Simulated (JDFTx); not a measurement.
## Energy of MgO along an even scaling of the cell

System: MgO (2 atoms in the cell).
Method: Kohn-Sham DFT of a periodic cell, PBE, PseudoDojo-SR-PBE-0.5-standard, no spin polarisation (JDFTx 1.7.0 (patched build)).

The 7 runs differ only in the geometry, by an even scaling of the cell at fixed fractional positions. The structure derives from a Materials Project entry.

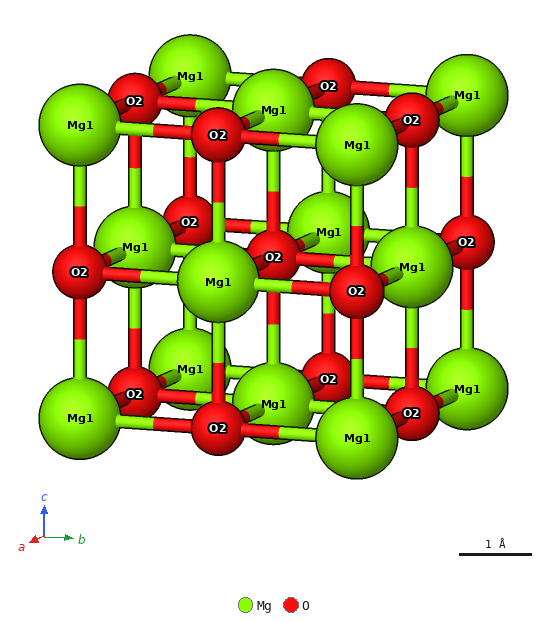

Figure 1. The structure of run 4 (ball-and-stick view of the cell 4 times as large as that of the calculation, set on its symmetry axes, seen slightly off an axis; atoms are numbered from 1 in the order of the input).

## Input of run 4
```
lattice \
    0.0000000000     3.9627583152     3.9627583152 \
    3.9627583152     0.0000000000     3.9627583152 \
    3.9627583152     3.9627583152     0.0000000000
coords-type Lattice
ion Mg     0.0000000000     0.0000000000     0.0000000000 1
ion O      0.5000000000     0.5000000000     0.5000000000 1

ion-species pseudo/Mg.upf
ion-species pseudo/O.upf
elec-cutoff 42
elec-ex-corr gga-PBE
kpoint-folding 11 11 11
elec-smearing Fermi 0.0018374661
elec-n-bands 14
electronic-SCF nIterations 100 energyDiffThreshold 1e-08
electronic-minimize nIterations 30 energyDiffThreshold 1e-7
forces-output-coords Cartesian

dump-name run.$VAR
dump End Ecomponents EigStats BandEigs Kpoints Forces Stress ElecDensity Dtot KEdensity
```

Command:
```bash
jdftx -c 1 -i MgO.in -o MgO.out
```

Lattice vectors (Å) and fractional positions of run 4:
```
   0.000000    2.097001    2.097001
   2.097001    0.000000    2.097001
   2.097001    2.097001    0.000000
Mg  0.000000  0.000000  0.000000
O   0.500000  0.500000  0.500000
```

Run 5 differs from it as follows:
```diff
-    0.0000000000     3.9627583152     3.9627583152 \
-    3.9627583152     0.0000000000     3.9627583152 \
-    3.9627583152     3.9627583152     0.0000000000
+    0.0000000000     3.9890025126     3.9890025126 \
+    3.9890025126     0.0000000000     3.9890025126 \
+    3.9890025126     3.9890025126     0.0000000000
```

## Results, with one run withheld

```tsv
run	volume per atom (Å³)	free energy per atom, from the lowest run given (meV)	pressure (GPa)	gap on the mesh (eV)
1	8.668	51.82	19.08	5.54
2	8.853	32.43	14.55	5.31
3	9.037	18.01	10.46	5.10
4	9.221	8.07	6.75	4.89
5	9.406	?	?	?
6	9.590	0.00	0.35	4.51
7	9.775	1.15	−2.41	4.34
```

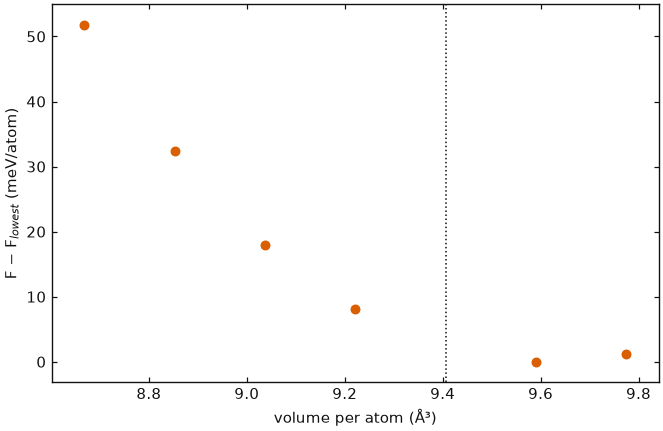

Figure 2. Free energy per atom of the runs given; the dotted line marks run 5.

Fit the runs given and predict run 5.

A cubic polynomial in V^(−2/3) (the Birch–Murnaghan form), fitted to the 6 runs given, misses them by at most 0.02 meV per atom. With x = V^(−2/3) − 0.22814 Å⁻², it reads F = 10.078 + 2894.8 x + 2.0666e+05 x² − 33294 x³ (meV per atom). At run 5 it gives 2.17 meV per atom, and the run itself gives 2.19. The slope of the fit gives a pressure −dF/dV of 3.46 GPa there, and the run prints 3.40 GPa. The two needn't agree exactly: the fit is approximate, and the printed stress is taken on a finite basis. The fit has its minimum at 9.616 Å³ per atom, where V d²F/dV² gives 150 GPa: the bulk modulus at this level, since symmetry fixes the shape and the positions. The gap on the mesh goes, without turning, from 5.54 eV in run 1 to 4.34 eV in run 7; run 5 has 4.70 eV. These are gaps of this functional on this mesh, which can miss the band edges; they aren't the measured gap.

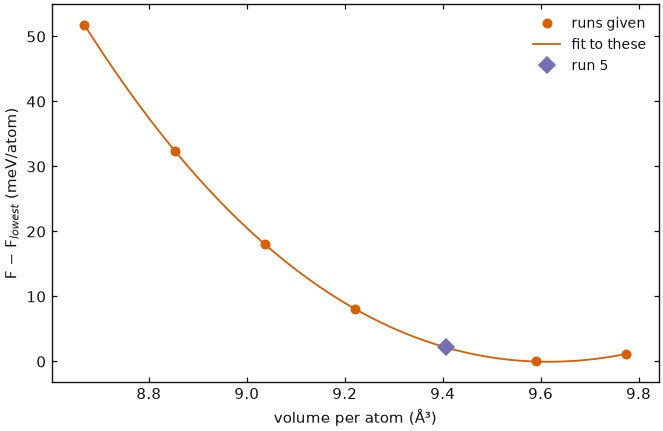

Figure 3. The fit and the withheld run.

## Some lines of the output (run 5)
```
[...]
unit cell volume = 126.947
     Etot =      -75.5342950539953932
        F =      -75.5342950539953932
	HOMO-LUMO gap: +0.172728
	Optical gap  : +0.172728 at state 0 ( [ +0.000000 +0.000000 +0.000000 ] spin 0 )
```

Notes: Points of doubt noted for this run: empty levels loose.

Run times: 7 timed runs behind this (PBE equation of state; inputs of 2 atoms) took 37 to 39 s of wall time each (median 38 s), on one thread of Arm Neoverse V2. The hosts were shared with other jobs, which can slow a run.
